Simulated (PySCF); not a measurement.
**Two runs on SnP**

System: SnP (I4mm, 2 atoms in the cell).
Method of run 1: Kohn-Sham DFT of a periodic cell in Gaussian orbitals, PBE, DZVP-MOLOPT-SR/GTH-PBE, no spin polarisation (PySCF 2.14.0).

The structure derives from a Materials Project entry. Its volume is 0.94 times that of the source entry. Text and figures count atoms from 1; the logs count them from 0 in places.

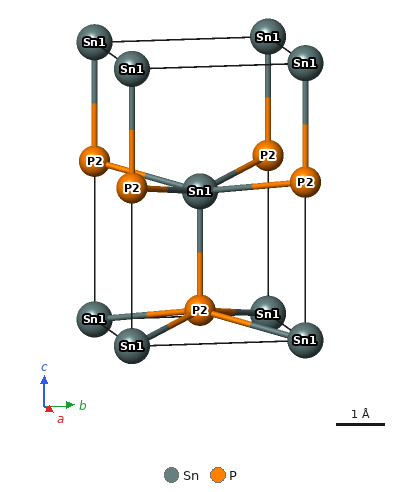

Fig. 1: The structure as given in the input (ball-and-stick view of the cell 2 times as large as that of the calculation, set on its symmetry axes, seen slightly off an axis; atoms are numbered from 1 in the order of the input). Near neighbours in the crystal (not all of them lie inside the picture): Sn has 5 P at 2.55 to 2.69 Å; P has 5 Sn at 2.55 to 2.69 Å.

**The input, run 1**
```python
import json
import numpy as np
from pyscf.pbc import gto, scf, dft, df

cell = gto.Cell()
cell.a = '''
 -1.8811406226    1.8811406226    2.9730841085
  1.8811406226   -1.8811406226    2.9730841085
  1.8811406226    1.8811406226   -2.9730841085'''
cell.atom = '''
Sn   0.0000000000    0.0000000000    0.0036206218
P    0.0000000000    0.0000000000    3.3975935445'''
cell.unit = 'A'
cell.basis = {'P': 'DZVP-MOLOPT-SR-GTH-q5', 'Sn': 'DZVP-MOLOPT-SR-GTH-q4'}
cell.pseudo = {'P': 'GTH-PBE-q5', 'Sn': 'GTH-PBE-q4'}
cell.ke_cutoff = 40  # hartree
cell.exp_to_discard = 0.05
cell.precision = 1e-08
cell.space_group_symmetry = True
cell.symmorphic = False
cell.max_memory = 4900  # MB
cell.verbose = 4
cell.build()

res = {}
kpts = cell.make_kpts([6, 6, 6], space_group_symmetry=True, time_reversal_symmetry=True)
cell.space_group_symmetry = False  # the mesh holds the operations; no search on the supercells of the integral code
mf = dft.KRKS(cell, kpts, xc='pbe')
mf = mf.multigrid_numint()
mf = mf.smearing(sigma=0.00183747, method='fermi')  # hartree
mf.conv_tol = 1e-07
mf.max_cycle = 60

mf.kernel()
res.update(converged=bool(mf.converged), e_tot=mf.e_tot, nelec=cell.nelectron, nao=cell.nao, mesh=list(map(int, cell.mesh)), a=cell.lattice_vectors().tolist(), coords=cell.atom_coords().tolist(),
           mo_energy=[np.real(x).tolist() for x in mf.mo_energy], mo_occ=[np.real(x).tolist() for x in mf.mo_occ])
res.update(e_free=mf.e_free, e_zero=mf.e_zero)
res.update(kpts=kpts.kpts_scaled_ibz.tolist(), weights=kpts.weights_ibz.tolist())
res['parts'] = {k: float(np.real(v)) for k, v in mf.scf_summary.items() if np.isscalar(v)}
json.dump(res, open('results.json', 'w'))
if not mf.converged:
    raise SystemExit('SCF not converged')

print('levels (eV)')
for i, kp in enumerate(res['kpts'][:40]):
    print('k %7.4f %7.4f %7.4f  ' % tuple(kp), ' '.join('%.3f' % (x * 27.211386) for x in res['mo_energy'][i][:10]))

mf = mf.to_khf()  # unfold to the whole mesh
kpts = mf.kpts
# Mulliken populations
dm, s = np.asarray(mf.make_rdm1()), np.asarray(mf.get_ovlp())
sites = cell.aoslice_by_atom()[:, 2:]
tot = np.einsum('kij,kji->i', dm, s).real / len(kpts)
res['mulliken'] = [cell.atom_charge(i) - tot[a0:a1].sum() for i, (a0, a1) in enumerate(sites)]
print('Mulliken charges', np.round(res['mulliken'], 5))
res['done'] = True
json.dump(res, open('results.json', 'w'))
```

Launched with:
```bash
OMP_NUM_THREADS=2 python -u run.py > log
```

Hardware: 2 threads of Intel Xeon (Sapphire Rapids), 64 GiB of memory available, shared host.

**Output, shortened to warnings, some set-up lines, iterations and results (run 1)**
```
k-points in IBZ                         weights
[...]
cycle= 1 E= -10.0731249646352  delta_E= -0.0211  |g|= 0.327  |ddm|= 13.7
cycle= 2 E= -10.0726174389736  delta_E= 0.000508  |g|= 0.39  |ddm|= 2.09
cycle= 3 E= -10.0752976252101  delta_E= -0.00268  |g|= 0.00939  |ddm|= 1.06
cycle= 4 E= -10.0753003585202  delta_E= -2.73e-06  |g|= 0.00196  |ddm|= 0.0434
cycle= 5 E= -10.0753001861448  delta_E= 1.72e-07  |g|= 0.000468  |ddm|= 0.0103
cycle= 6 E= -10.0753002228157  delta_E= -3.67e-08  |g|= 7.21e-05  |ddm|= 0.00162
    sigma = 0.00183747  Optimized mu = 0.293098759951  entropy = 0.126567367019
nelec by numeric integration = 8.999999999999993
    Total E(T) = -10.0753002151588  Free energy = -10.0755327788987  E0 = -10.0754164970288
Extra cycle  E= -10.0753002151588  delta_E= 7.66e-09  |g|= 6.43e-05  |ddm|= 0.000476
converged SCF energy = -10.0753002151588
levels (eV)
k  0.0000  0.0000  0.0000   -5.613 6.397 6.397 6.411 6.871 12.054 12.890 12.890 13.560 16.819
k  0.5000  0.0000  0.5000   -3.220 -0.853 5.808 7.062 8.760 9.851 10.254 11.271 18.642 19.873
k  0.5000  0.5000 -0.0000   -2.286 1.552 2.307 3.680 4.883 9.672 14.805 17.441 18.579 18.740
k  0.5000  0.5000  0.5000   -3.167 0.511 4.608 4.608 4.645 10.732 16.487 16.720 16.720 19.125
k  0.6667  0.0000  0.3333   -4.233 0.798 6.007 6.793 8.947 10.159 10.703 11.996 16.669 17.400
k  0.6667  0.3333 -0.0000   -3.623 2.056 4.186 4.259 5.932 10.223 13.492 14.907 17.234 17.416
k  0.6667  0.3333  0.5000   -2.790 0.416 2.816 3.502 8.282 12.315 12.891 15.248 17.451 18.974
k  0.6667  0.3333  0.6667   -2.695 -0.302 2.477 5.757 7.949 12.084 13.007 14.345 16.652 18.275
k  0.6667  0.5000  0.5000   -3.274 0.751 2.983 4.996 6.631 12.044 14.356 14.742 15.988 20.929
k  0.6667  0.6667  0.3333   -4.119 1.970 4.959 4.959 5.454 11.207 14.048 15.724 15.724 18.625
k  0.6667  0.6667  0.6667   -2.596 0.375 2.476 5.084 6.504 11.643 13.029 14.994 16.199 18.853
k  0.8333 -0.0000  0.1667   -5.259 3.606 6.473 6.490 8.495 10.993 12.360 12.802 14.784 15.664
k  0.8333 -0.0000  0.6667   -2.633 0.897 2.770 4.600 5.473 10.821 13.318 15.896 16.836 20.355
k  0.8333  0.1667  0.0000   -5.098 3.672 5.474 6.010 9.461 11.064 11.712 12.394 15.273 15.398
k  0.8333  0.1667  0.5000   -2.254 0.556 2.088 3.658 7.019 11.578 14.097 15.639 16.342 20.462
k  0.8333  0.1667  0.6667   -3.233 0.385 3.569 5.292 7.677 11.435 12.892 14.143 14.827 18.819
k  0.8333  0.1667  0.8333   -4.595 1.787 5.020 7.204 9.973 10.531 11.102 12.507 14.470 15.758
k  0.8333  0.3333  0.5000   -2.685 -0.084 3.040 4.187 9.007 10.762 13.252 14.857 16.818 18.039
k  0.8333  0.3333  0.6667   -3.404 -0.170 4.037 6.938 9.614 10.233 10.848 12.676 16.480 17.875
k  0.8333  0.3333  0.8333   -4.251 1.632 5.184 5.642 8.007 10.960 12.028 12.671 15.239 17.767
k  0.8333  0.5000  0.3333   -3.658 1.151 3.875 4.146 8.655 11.421 13.197 13.222 16.346 20.268
k  0.8333  0.5000  0.5000   -3.307 -0.188 4.104 6.072 8.446 11.026 11.476 13.405 16.657 20.154
k  0.8333  0.5000  0.6667   -3.074 -0.357 4.727 5.715 7.372 10.367 12.054 13.905 15.827 19.919
k  0.8333  0.6667  0.3333   -4.495 2.087 4.989 5.643 7.715 11.284 12.897 13.275 14.838 18.141
k  0.8333  0.6667  0.5000   -3.577 0.398 4.368 5.904 8.336 10.197 11.378 13.925 17.007 18.382
[...]
```

The input of run 2 differs as follows (lines with − go, lines with + come):
```diff
- -1.8811406226    1.8811406226    2.9730841085
-  1.8811406226   -1.8811406226    2.9730841085
-  1.8811406226    1.8811406226   -2.9730841085'''
+ -1.8943885283    1.8943885283    2.9940220104
+  1.8943885283   -1.8943885283    2.9940220104
+  1.8943885283    1.8943885283   -2.9940220104'''
-Sn   0.0000000000    0.0000000000    0.0036206218
-P    0.0000000000    0.0000000000    3.3975935445'''
+Sn   0.0000000000    0.0000000000    0.0036461200
+P    0.0000000000    0.0000000000    3.4215210479'''
```

What does this change do to the results?

With the same functional and potentials, run 2 lies 20.7 meV per atom lower. The volume per atom goes from 21.04 to 21.49 Å³. The number of SCF iterations is the same.

**Output, shortened to warnings, some set-up lines, iterations and results (run 2)**
```
k-points in IBZ                         weights
[...]
cycle= 1 E= -10.0745730002849  delta_E= -0.0353  |g|= 0.331  |ddm|= 13.5
cycle= 2 E= -10.0739430839686  delta_E= 0.00063  |g|= 0.404  |ddm|= 2.07
cycle= 3 E= -10.0768229875669  delta_E= -0.00288  |g|= 0.00994  |ddm|= 1.06
cycle= 4 E= -10.0768261081355  delta_E= -3.12e-06  |g|= 0.00221  |ddm|= 0.0458
cycle= 5 E= -10.0768259359082  delta_E= 1.72e-07  |g|= 0.000498  |ddm|= 0.0111
cycle= 6 E= -10.0768259747503  delta_E= -3.88e-08  |g|= 7.52e-05  |ddm|= 0.00169
    sigma = 0.00183747  Optimized mu = 0.283173497051  entropy = 0.123868140304
nelec by numeric integration = 8.999999999999993
    Total E(T) = -10.0768259677645  Free energy = -10.0770535717563  E0 = -10.0769397697604
Extra cycle  E= -10.0768259677645  delta_E= 6.99e-09  |g|= 6.83e-05  |ddm|= 0.000476
converged SCF energy = -10.0768259677645
levels (eV)
k  0.0000  0.0000  0.0000   -5.699 5.988 6.164 6.164 6.628 11.736 12.600 12.600 13.332 16.532
k  0.5000  0.0000  0.5000   -3.372 -0.995 5.592 6.817 8.480 9.586 9.986 10.892 18.264 19.585
k  0.5000  0.5000  0.0000   -2.480 1.435 2.043 3.513 4.697 9.478 14.395 16.985 18.105 18.433
k  0.5000  0.5000  0.5000   -3.330 0.365 4.377 4.420 4.420 10.541 16.033 16.264 16.264 18.809
k  0.6667 -0.0000  0.3333   -4.351 0.606 5.787 6.555 8.638 9.872 10.422 11.645 16.341 17.124
k  0.6667  0.3333  0.0000   -3.759 1.810 4.007 4.059 5.717 10.019 13.124 14.483 16.843 17.123
k  0.6667  0.3333  0.5000   -2.964 0.241 2.661 3.344 7.983 11.971 12.653 14.865 16.990 18.593
k  0.6667  0.3333  0.6667   -2.870 -0.465 2.347 5.546 7.671 11.761 12.634 13.992 16.314 17.902
k  0.6667  0.5000  0.5000   -3.428 0.568 2.827 4.800 6.362 11.817 13.991 14.348 15.550 20.587
k  0.6667  0.6667  0.3333   -4.245 1.757 4.764 4.764 5.190 11.010 13.637 15.321 15.321 18.316
k  0.6667  0.6667  0.6667   -2.772 0.191 2.340 4.890 6.253 11.329 12.688 14.661 15.854 18.546
k  0.8333 -0.0000  0.1667   -5.352 3.343 6.242 6.256 8.134 10.708 12.052 12.490 14.530 15.402
k  0.8333  0.0000  0.6667   -2.807 0.708 2.610 4.405 5.253 10.591 12.970 15.504 16.410 20.016
k  0.8333  0.1667  0.0000   -5.195 3.384 5.266 5.791 9.117 10.734 11.467 12.071 15.012 15.135
k  0.8333  0.1667  0.5000   -2.449 0.367 1.960 3.503 6.751 11.306 13.760 15.234 15.957 20.086
k  0.8333  0.1667  0.6667   -3.381 0.195 3.408 5.090 7.400 11.136 12.579 13.769 14.483 18.489
k  0.8333  0.1667  0.8333   -4.704 1.561 4.830 6.954 9.597 10.250 10.792 12.204 14.173 15.508
k  0.8333  0.3333  0.5000   -2.859 -0.252 2.889 4.009 8.702 10.450 12.921 14.506 16.469 17.683
k  0.8333  0.3333  0.6667   -3.546 -0.342 3.866 6.699 9.318 9.953 10.509 12.326 16.151 17.604
k  0.8333  0.3333  0.8333   -4.368 1.411 4.983 5.417 7.740 10.671 11.709 12.341 14.911 17.454
k  0.8333  0.5000  0.3333   -3.795 0.939 3.709 3.970 8.349 11.100 12.853 12.946 15.971 19.907
k  0.8333  0.5000  0.5000   -3.455 -0.352 3.927 5.853 8.160 10.710 11.174 13.026 16.346 19.761
k  0.8333  0.5000  0.6667   -3.230 -0.513 4.530 5.501 7.112 10.082 11.734 13.515 15.529 19.568
k  0.8333  0.6667  0.3333   -4.607 1.858 4.793 5.432 7.426 10.954 12.632 12.943 14.473 17.850
k  0.8333  0.6667  0.5000   -3.714 0.215 4.180 5.688 8.057 9.913 11.042 13.574 16.704 18.067
[...]
```

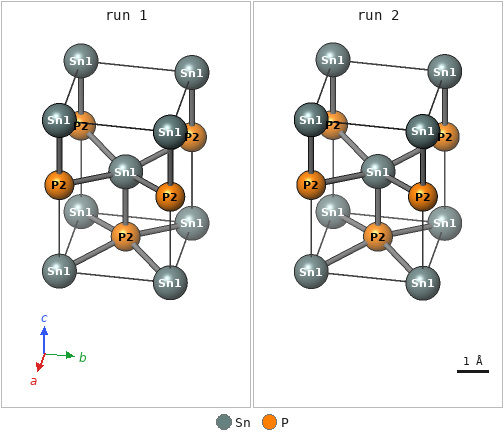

Fig. 2: The two input geometries at one scale (ball-and-stick view of the cell 2 times as large as that of the calculation, set on its symmetry axes, seen at an oblique angle). No atom moves by more than 0.005 Å relative to the cell. The volume changes by +2.1 %, with a = b 3.762 → 3.789 Å (+0.7 %), c 5.946 → 5.988 Å (+0.7 %). Among the contacts that change: Sn1–P2 2.693 → 2.712 Å.

**The two runs side by side**

```tsv
quantity	run 1	run 2
outcome	converged	converged
free energy per atom (eV)	−137.0846	−137.1053
energy per atom, smearing taken to zero (eV)	−137.0830	−137.1038
gap on the mesh (eV)	0.00	0.00
volume per atom (Å³)	21.04	21.49
SCF iterations	6	6
irreducible k-points	30	30
basis functions	26	26
wall time (shared host)	21 s	21 s
```
